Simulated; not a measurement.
## Mending a geometry relaxation on SnAu

System: SnAu (P1, 4 atoms in the cell).
Method of run 1: DFT r2SCAN, scalar-relativistic, plane waves, PAW, no spin polarisation.

The structure derives from an entry of the Crystallography Open Database. The run did not end well. Text and figures count atoms from 1; the logs count them from 0 in places.

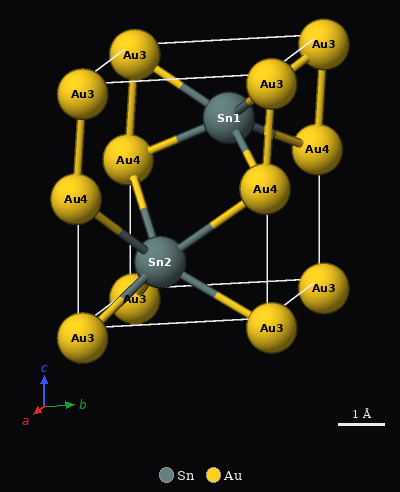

Fig. 1: The structure as given in the input (ball-and-stick view of the cell of the calculation, set on other vectors, seen slightly off an axis; atoms are numbered from 1 in the order of the input). An atom can appear more than once, as a periodic image.

Input, run 1:
```yaml
crystal:
  lattice:
    - [4.3139984447, 0.0, 0.0]
    - [-2.1569992223, 3.736032245, 0.0]
    - [0.0, 0.0, 5.512]
  atoms:
    - { symbol: Sn, position: [0.3869319927, 0.6675045921, 0.2709902732] }
    - { symbol: Sn, position: [0.6575055579, 0.334628863, 0.7966102136] }
    - { symbol: Au, position: [-0.029070367, -0.0190672348, 0.0382256866] }
    - { symbol: Au, position: [0.0153850556, 0.0154133726, 0.4724475761] }
basis:
  ecutwfc: 500
kpoints:
  mp_grid: { grid: [6, 6, 4] }
hamiltonian:
  xc: r2scan
scf:
  occupations: { method: gaussian, width: 0.1 }
output:
  forces: true
  stress: true
  eigenvalues: true
relax:
  adjacent_minimum: "off"
  f_tol: 0.005
  max_steps: 1
  cell: { stress_tol: 0.05 }
```

Command:
```bash
dft run input.yaml --threads 1 --pin off --max-ram 2560MiB --backend cpu --events-out ev --progress --plain --runs-dir out
```

Hardware: 1 thread of Intel Xeon @ 2.50GHz (Skylake/Cascade Lake), 32 GiB of memory available, shared host.

Output, shortened to warnings, some set-up lines, iterations and results (run 1):
```
Error: variable-cell relaxation did not converge after 1 steps: max|allowed force component| = 5.87e0 eV/Å (threshold 5.0e-3), largest principal stress residual = 2.02e1 GPa on the free part of the cell (threshold 5.0e-2). Raise `relax.max_steps` over both its present limit and 1, loosen the thresholds, or start from a cell closer to the target (`relax.cell.p_target` or …
Basis set: ecut = 500 eV, 2247 PW (Γ), exchange–correlation on 128×128×180 points (64 copies of the dense FFT grid, shifted against one another)
Symmetry: 1 space group operations
k-points: 76 of 144 (time reversal used)
Initial density: superposition of atomic densities (neutral atoms: chi_scale 0, normalization atom), corrected by the library's trained network
[...]
SCF iter   1: F=—  HF=-38403.530590 eV  |F-HF|=—  |Δ(HF+E_count)|=         —  Δρ=9.36e-3  dr2=9.41e-2  dr2_τ=3.75e-2  ethr=1.77e-3  ⟨swp⟩=7.1  Hψ=12776  notcnv=0  defer=14
SCF iter   2: F=—  HF=-38403.551341 eV  |F-HF|=—  |Δ(HF+E_count)|=   2.08e-2  Δρ=7.00e-3  dr2=3.75e-2  dr2_τ=8.94e-3  ethr=1.43e-4  ⟨swp⟩=2.0  Hψ=6371  notcnv=0  defer=140
SCF iter   3: F=—  HF=-38403.542182 eV  |F-HF|=—  |Δ(HF+E_count)|=   9.16e-3  Δρ=9.88e-4  dr2=1.41e-3  dr2_τ=6.76e-5  ethr=5.68e-5  ⟨swp⟩=2.0  Hψ=5408  notcnv=0  defer=140
SCF iter   4: F=—  HF=-38403.542188 eV  |F-HF|=—  |Δ(HF+E_count)|=   6.15e-6  Δρ=3.08e-4  dr2=1.26e-4  dr2_τ=9.54e-6  ethr=2.13e-6  ⟨swp⟩=2.0  Hψ=4031  notcnv=0  defer=140
SCF iter   5: F=—  HF=-38403.542178 eV  |F-HF|=—  |Δ(HF+E_count)|=   9.73e-6  Δρ=1.25e-4  dr2=1.96e-5  dr2_τ=1.94e-6  ethr=1.92e-7  ⟨swp⟩=2.0  Hψ=4807  notcnv=0  defer=140
SCF iter   6: F=—  HF=-38403.542175 eV  |F-HF|=—  |Δ(HF+E_count)|=   2.57e-6  Δρ=3.92e-5  dr2=1.55e-6  dr2_τ=1.19e-7  ethr=2.97e-8  ⟨swp⟩=2.0  Hψ=4803  notcnv=0  defer=140
SCF iter   7: F=—  HF=-38403.542176 eV  |F-HF|=—  |Δ(HF+E_count)|=   7.59e-7  Δρ=1.11e-5  dr2=1.95e-7  dr2_τ=9.90e-9  ethr=2.34e-9  ⟨swp⟩=2.0  Hψ=4805  notcnv=0  defer=140
SCF iter   8: F=—  HF=-38403.542176 eV  |F-HF|=—  |Δ(HF+E_count)|=   1.02e-7  Δρ=2.99e-6  dr2=1.00e-8  dr2_τ=5.19e-10  ethr=2.95e-10  ⟨swp⟩=2.0  Hψ=4048  notcnv=0  defer=140
SCF iter   9: F=—  HF=-38403.542176 eV  |F-HF|=—  |Δ(HF+E_count)|=   6.24e-9  Δρ=1.04e-6  dr2=1.19e-9  dr2_τ=1.01e-10  ethr=1.52e-11  ⟨swp⟩=2.0  Hψ=4819  notcnv=0  defer=140
SCF iter  10: F=—  HF=-38403.542176 eV  |F-HF|=—  |Δ(HF+E_count)|=  5.38e-10  Δρ=3.50e-7  dr2=8.38e-11  dr2_τ=6.49e-12  ethr=1.81e-12  ⟨swp⟩=2.0  Hψ=4807  notcnv=0  defer=140
SCF iter  11: F=-38403.542176 eV  HF=-38403.542176 eV  |F-HF|=7.28e-12  |Δ(HF+E_count)|=  1.53e-10  Δρ=1.28e-7  dr2=1.44e-11  dr2_τ=1.42e-12  ethr=1.00e-12  ⟨swp⟩=10.3  …
SCF 1 converged in 11 iterations: F = -38403.542176 eV  dr2 = 1.44e-11
relax step   1: F+E_penalty+E_count = -38403.54217633 eV  Δ(F+E_penalty+E_count) = +0.000e0 eV  max|allowed force component| = 5.873e0 eV/Å  Δτ_max = 0.0000 Å  P = +12.236 …
Step failed. What follows is not a result of the run: it is the report of the last solve that finished, which converged after 11 SCF iterations.
Free energy (F): -38403.542176 eV
Harris-Foulkes:  -38403.542176 eV  (|F-HF|=7.28e-12)
Internal energy: -38403.531970 eV  (E = F + TS)
E sigma→0 (E₀):  -38403.537073 eV
Entropy (-TS):   -0.010207 eV (-2.552 meV/atom)
Fermi energy:    14.789179 eV
--- Per-component energies (eV) ---
  E_band       = -794.913828
  E_kinetic    = 1589.979260
  E_local      = -6478.134966  (includes V_loc(G=0)·N_el)
  E_nonlocal   = 82.379465
  E_hartree    = 3131.217753
  E_xc         = -1188.973381
  E_vxc        = -828.935994  (∫ρ·V_xc dr)
  E_paw        = -27781.104954  (= ΣΔE_a)
  E_vpaw       = -1478.921420  (= ΣTr[D̂ρ^β])
  E_aug_tail   = 0.001406  (compensation charges beyond the density's cutoff)
  E_vtau       = 56.283002  (kinetic-family band-sum trace: ∫τ·v_τ [+ j·A + Jᵃ·Aᵃ] dr)
  E_ewald      = -7760.014547
  E_core_change = 1.117992  (= ΣΔE_core)
  E_smearing   = -0.010207  (= −TS)
  E_closure    = 0.000000  (closes the sum)
  Σ components = -38403.542176   (vs F -38403.542176, Δ=0.00e0)
--- Forces (eV/Å), atoms counted from 1 ---
  atom   1  Sn    -2.32554173    -0.68547178     0.36766396
  atom   2  Sn    -0.05141005    -0.21651664    -0.76104016
  atom   3  Au     1.21780218     0.59832244    -5.47993099
  atom   4  Au     1.15915486     0.30367242     5.87330530
  max |Σ_I F_I| component: 6.43e-6 eV/Å
--- Stress (GPa, compression-positive) ---
        8.380846       5.241738      -0.201924
        5.241738       8.101472       0.304085
       -0.201924       0.304085      20.226177
  P = ⅓ Tr σ = 12.2362 GPa (122.362 kbar)
End of that report.
Error: variable-cell relaxation did not converge after 1 steps: max|allowed force component| = 5.87e0 eV/Å (threshold 5.0e-3), largest principal stress residual = 2.02e1 GPa on the free part of the cell (threshold 5.0e-2). Raise `relax.max_steps` over both its present limit and 1, loosen the …
```

> Diagnose this run and give a change of the input that cures it.

The run did not converge: “variable-cell relaxation did not converge after 1 steps: max|allowed force component| = 5.87e0 eV/Å (threshold 5.0e-3), largest principal stress residual = 2.02e1 GPa on the free part of the cell (threshold 5.0e-2). Raise `relax.max_steps` over both its present limit and 1, loosen the thresholds, or start from a cell closer to the target (`relax.cell.p_target` or `relax.cell.sigma_target`) …” Its last values aren't those of a finished run.

A run of the same system that converges differs from this input as follows (lines with − go, lines with + come):
```diff
-  max_steps: 1
+  max_steps: 100
```

Output, shortened to warnings, some set-up lines, iterations and results (run 2):
```
Basis set: ecut = 500 eV, 2247 PW (Γ), exchange–correlation on 128×128×180 points (64 copies of the dense FFT grid, shifted against one another)
Symmetry: 1 space group operations
k-points: 76 of 144 (time reversal used)
Initial density: superposition of atomic densities (neutral atoms: chi_scale 0, normalization atom), corrected by the library's trained network
[...]
SCF iter   1: F=—  HF=-38403.530590 eV  |F-HF|=—  |Δ(HF+E_count)|=         —  Δρ=9.36e-3  dr2=9.41e-2  dr2_τ=3.75e-2  ethr=1.77e-3  ⟨swp⟩=7.1  Hψ=12776  notcnv=0  defer=14
SCF iter   2: F=—  HF=-38403.551341 eV  |F-HF|=—  |Δ(HF+E_count)|=   2.08e-2  Δρ=7.00e-3  dr2=3.75e-2  dr2_τ=8.94e-3  ethr=1.43e-4  ⟨swp⟩=2.0  Hψ=6371  notcnv=0  defer=140
SCF iter   3: F=—  HF=-38403.542182 eV  |F-HF|=—  |Δ(HF+E_count)|=   9.16e-3  Δρ=9.88e-4  dr2=1.41e-3  dr2_τ=6.76e-5  ethr=5.68e-5  ⟨swp⟩=2.0  Hψ=5408  notcnv=0  defer=140
SCF iter   4: F=—  HF=-38403.542188 eV  |F-HF|=—  |Δ(HF+E_count)|=   6.15e-6  Δρ=3.08e-4  dr2=1.26e-4  dr2_τ=9.54e-6  ethr=2.13e-6  ⟨swp⟩=2.0  Hψ=4031  notcnv=0  defer=140
SCF iter   5: F=—  HF=-38403.542178 eV  |F-HF|=—  |Δ(HF+E_count)|=   9.73e-6  Δρ=1.25e-4  dr2=1.96e-5  dr2_τ=1.94e-6  ethr=1.92e-7  ⟨swp⟩=2.0  Hψ=4807  notcnv=0  defer=140
[... 45 lines ...]
SCF iter   5: F=—  HF=-38404.815105 eV  |F-HF|=—  |Δ(HF+E_count)|=   2.87e-9  Δρ=1.84e-6  dr2=2.99e-9  dr2_τ=5.61e-11  ethr=4.69e-11  ⟨swp⟩=2.0  Hψ=3950  notcnv=0
SCF iter   6: F=—  HF=-38404.815105 eV  |F-HF|=—  |Δ(HF+E_count)|=  2.55e-10  Δρ=6.17e-7  dr2=3.46e-10  dr2_τ=8.65e-12  ethr=4.54e-12  ⟨swp⟩=2.0  Hψ=4939  notcnv=0
SCF iter   7: F=-38404.815105 eV  HF=-38404.815105 eV  |F-HF|=7.28e-12  |Δ(HF+E_count)|=    0.00e0  Δρ=9.86e-8  dr2=8.60e-12  dr2_τ=4.40e-13  ethr=1.00e-12  ⟨swp⟩=4.0  …
SCF 6 converged in 7 iterations: F = -38404.815105 eV  dr2 = 8.60e-12
relax step   6: F+E_penalty+E_count = -38404.81510510 eV  Δ(F+E_penalty+E_count) = -7.603e-4 eV  max|allowed force component| = 9.069e-5 eV/Å  Δτ_max = 0.0000 Å  P = +0.024 …
basis re-selected at this cell: Δ(F+E_penalty+E_count) = -7.603e-4 eV, ΔP = +0.005 GPa vs the last step (what re-selecting the basis moved, of the pressure what is left beyond the Pulay correction that the steps carried, after the strain that the cell walked since its last selection, with what the …
SCF converged after 7 iterations
Free energy (F): -38404.815105 eV
Harris-Foulkes:  -38404.815105 eV  (|F-HF|=7.28e-12)
Internal energy: -38404.811605 eV  (E = F + TS)
E sigma→0 (E₀):  -38404.813355 eV
Entropy (-TS):   -0.003501 eV (-0.875 meV/atom)
Fermi energy:    14.009064 eV
--- Per-component energies (eV) ---
  E_band       = -824.943431
  E_kinetic    = 1582.524534
  E_local      = -6363.335539  (includes V_loc(G=0)·N_el)
  E_nonlocal   = 82.144476
  E_hartree    = 3060.372761
  E_xc         = -1186.277817
  E_vxc        = -825.122268  (∫ρ·V_xc dr)
  E_paw        = -27780.402585  (= ΣΔE_a)
  E_vpaw       = -1478.045113  (= ΣTr[D̂ρ^β])
  E_aug_tail   = 0.001553  (compensation charges beyond the density's cutoff)
  E_vtau       = 56.143655  (kinetic-family band-sum trace: ∫τ·v_τ [+ j·A + Jᵃ·Aᵃ] dr)
  E_ewald      = -7800.956980
  E_core_change = 1.117992  (= ΣΔE_core)
  E_smearing   = -0.003501  (= −TS)
  E_closure    = -0.000000  (closes the sum)
  Σ components = -38404.815105   (vs F -38404.815105, Δ=0.00e0)
--- Forces (eV/Å), atoms counted from 1 ---
  atom   1  Sn    -0.00000150    -0.00004433    -0.00001475
  atom   2  Sn    -0.00004049     0.00001594     0.00000857
  atom   3  Au    -0.00004853    -0.00004102     0.00000412
  atom   4  Au     0.00009074     0.00006966     0.00000210
  max |Σ_I F_I| component: 2.52e-7 eV/Å
--- Stress (GPa, compression-positive) ---
        0.040166       0.000256      -0.000273
        0.000256       0.038701      -0.000111
       -0.000273      -0.000111      -0.006421
  P = ⅓ Tr σ = 0.0241 GPa (0.241 kbar)
--- Relaxed structure (5 steps of the walk, 5 accepted, 1 SCFs on fresh bases) ---
  F+E_penalty+E_count = -38404.81510510 eV   max|allowed force component| = 9.069e-5 eV/Å   (the final SCF, on the basis selected at the relaxed cell)
  cell:  # Å, volume = 91.8120 Å³
    - [4.321879392520021, -3.398422035442188e-5, 1.4124603948289805e-5]
    - [-2.160969127408074, 3.742981382013701, -2.0892716489939154e-6]
[...]
```

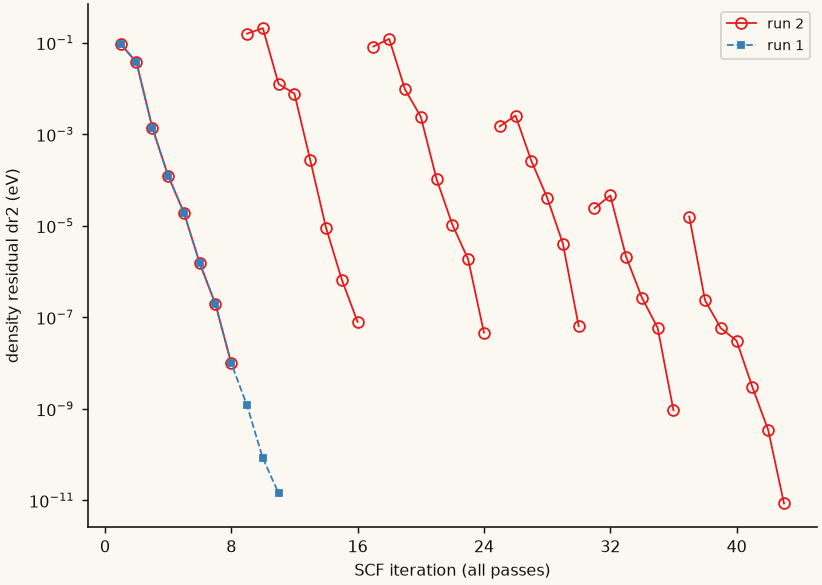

Fig. 2: Convergence of the two runs: density residual dr2 against the SCF iteration. A break in a curve parts two SCF passes. Run 2 takes 43 iterations in all, and run 1 stops after 11.

The two runs side by side:

| quantity | run 1 | run 2 |
| --- | --- | --- |
| outcome | not converged | converged |
| free energy per atom (eV) | – | −9601.2038 |
| gap on the mesh (eV) | – | 0.00 |
| pressure (GPa) | – | 0.02 |
| volume per atom (Å³) | – | 22.95 |
| largest force (eV/Å) | – | 0.000 |
| SCF iterations | – | 43 |
| irreducible k-points | – | 76 |
| wall time (shared host) | 74 s | 5.7 min |

Notes on run 2: Spin–orbit coupling is left out, which matters for Au.
